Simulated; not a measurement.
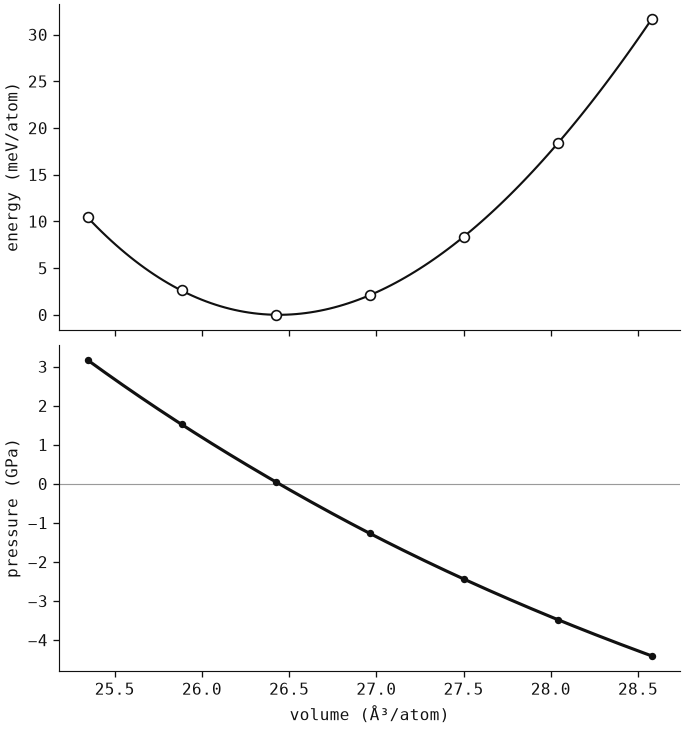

**Figure.** Energy and pressure against volume for Sb, space group I4/mmm (No. 139).

A third-order Birch–Murnaghan fit gives V0 = 26.44 Å³/atom, B0 = 67.9 GPa and B′ = 4.6. The energy is 10.44 meV/atom at volume 25.34 Å³/atom and 31.67 meV/atom at 28.58 Å³/atom; the lowest computed point is at volume 26.42 Å³/atom (0.00 meV/atom). The pressure falls from 3.17 GPa at volume 25.34 Å³/atom to −4.41 GPa at 28.58 Å³/atom, and changes sign near 26.44 Å³/atom.

How it was computed, with an electronic-structure code: plane-wave DFT, no spin polarisation; energies at scaled volumes of the given cell, shape and fractions fixed, counted from the fit's minimum, third-order Birch-Murnaghan fit. Level: PBEsol.

- k mesh: 12×12×12
- occupations: Fermi–Dirac
- smearing width: 0.05 eV
- potentials: JTH PAW
- wave cutoff: 1950 eV
- density cutoff: 7800 eV

Cell as given: a = 3.511 Å, b = 3.511 Å, c = 3.511 Å, α = 126.63°, β = 126.63°, γ = 78.85°; 1 atom.

Keep in mind: shape and atomic fractions are frozen while scaling, which makes layered, chain and framework solids too stiff.

Cost: the PBEsol equation of state behind this took 73 s of wall time on 2 threads of Arm Neoverse V1. The host was shared, and the program was a development build.
